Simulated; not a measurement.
Consider TaC.

```
Ta C
1.0
     4.38077    0.00000    0.00000
     0.00000    4.38077    0.00000
     0.00000    0.00000    4.38077
Ta C
4 4
Direct
  0.00000 0.00000 0.00000
  0.50000 0.50000 0.00000
  0.50000 0.00000 0.50000
  0.00000 0.50000 0.50000
  0.50000 0.00000 0.00000
  0.00000 0.50000 0.00000
  0.00000 0.00000 0.50000
  0.50000 0.50000 0.50000
```

Space group Fm-3m; a structure from a database of computed crystals, not necessarily the ambient phase; computed pressure about 15 GPa in this cell; computed without spin polarisation.

These are results of DFT PBEsol, scalar-relativistic, plane waves, PAW, not measurements.

Question: What will maps of the valence pseudo-density and electron localisation function show?

Answer: Ta–C (2.19 Å): the density is about 0.61 e/Å³ at the midpoint; the ELF peaks at about 0.75 in the valence shell of C, 0.7 Å from its nucleus, and is about 0.25 at the midpoint.
Ta–Ta (3.10 Å): the density is about 0.27 e/Å³ at the midpoint; the ELF is about 0.30 at the midpoint (no localised pair shows between them).

Question: Does the calculation give a band gap?

Answer: It has no gap at the Fermi level at this level of theory.

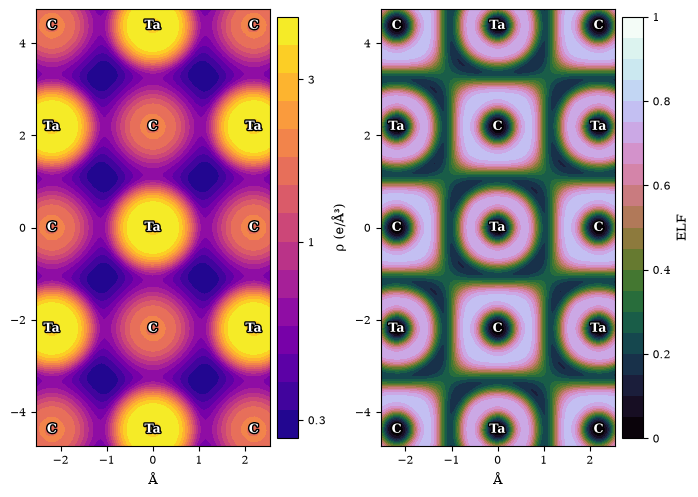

Computed valence pseudo-density and electron localisation function on the (100) plane of the conventional cell, in this order. 

Core electrons are frozen (PAW), and the valence fields are smoothed inside the atomic spheres.

Timing: the run behind this (2 atoms in its input) took 8.9 s of wall time on one thread of Intel Xeon Platinum 8488C (Sapphire Rapids), with a peak memory of 0.41 GiB. Launch command: `dft run input.yaml --threads 1 --pin off --max-ram 2560MiB --backend cpu --events-out ev --progress --plain --runs-dir out`. The host was shared with other jobs. The program was a development build.
